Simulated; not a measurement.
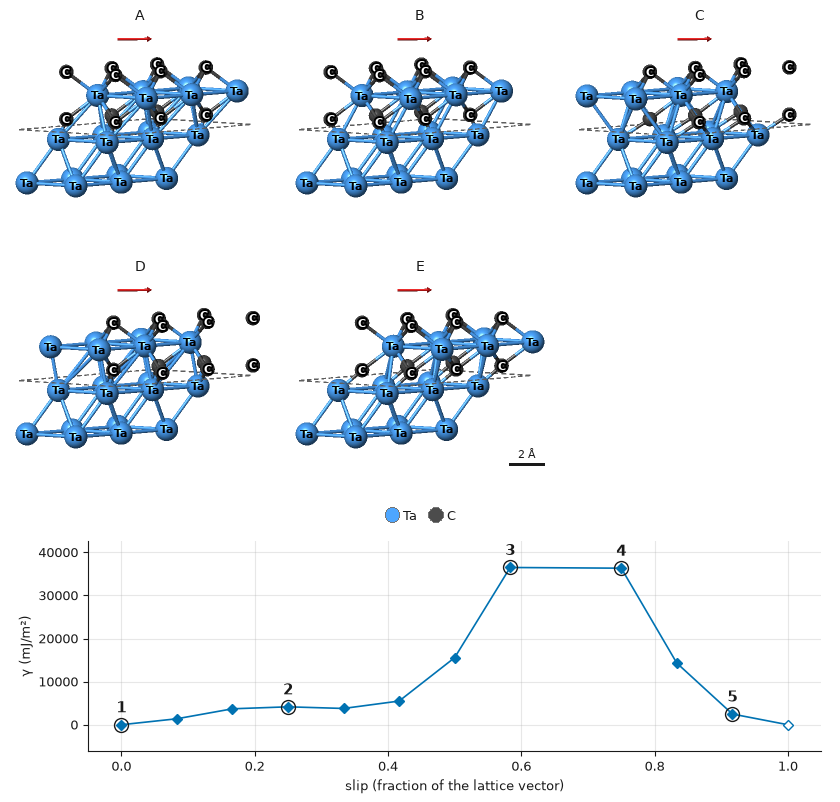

A scan of solid Ta₄C₃ (R3m): the crystal above a cut along the (0 0 −1) plane of the conventional cell (between a plane of Ta below and one of C above, 1.16 Å apart) is slid rigidly by fractions of an in-plane lattice vector 5.40 Å long (a generalised stacking fault). One cut stands in each cell, which starts 10.2 Å high; nothing is relaxed, and the dashed outline marks the cut, the arrow on top the direction of slip. The frames are shuffled; the numbered points of the plot belong to them. Hollow markers are points alike by symmetry, not computed again. The picture is a ball-and-stick view of the layers on both sides of the cut, seen from the side, nearly along the cut plane.

Theory: DFT r2SCAN, scalar-relativistic, plane waves, PAW. Settings: plane-wave cutoff 500 eV; k-point mesh 14 × 14 × 4; occupations gaussian; smearing width 0.15 eV; no spin polarisation. Energies (free energies at the smearing named) are counted from the relaxed crystal.

Match the frames to the points.

Answer. Point 1 is frame C (the slip 0.00, 0 mJ/m²); 2 is frame D (the slip 0.25, 4157 mJ/m²); 3 is frame B (the slip 0.583, 36487 mJ/m²); 4 is frame A (the slip 0.75, 36322 mJ/m²); 5 is frame E (the slip 0.917, 2484 mJ/m²). The curve starts and ends at zero, since a full lattice vector restores the crystal. Its highest computed point is 36487 mJ/m² at slip 0.583. The points are too sparse to place its extrema closely. Relaxation across the fault would lower the values.

Timing: 11 of the runs behind this (r2SCAN single point; inputs of 7 atoms) took 27 to 33 s of wall time each (median 29 s), on 2 threads of Intel Xeon 6975P-C (Granite Rapids). Launch command: `dft run input.yaml --threads 2 --pin off --max-ram 5120MiB --backend cpu --events-out ev --progress --plain --runs-dir out`. The hosts were shared, so the times are rough. The program was a development build.
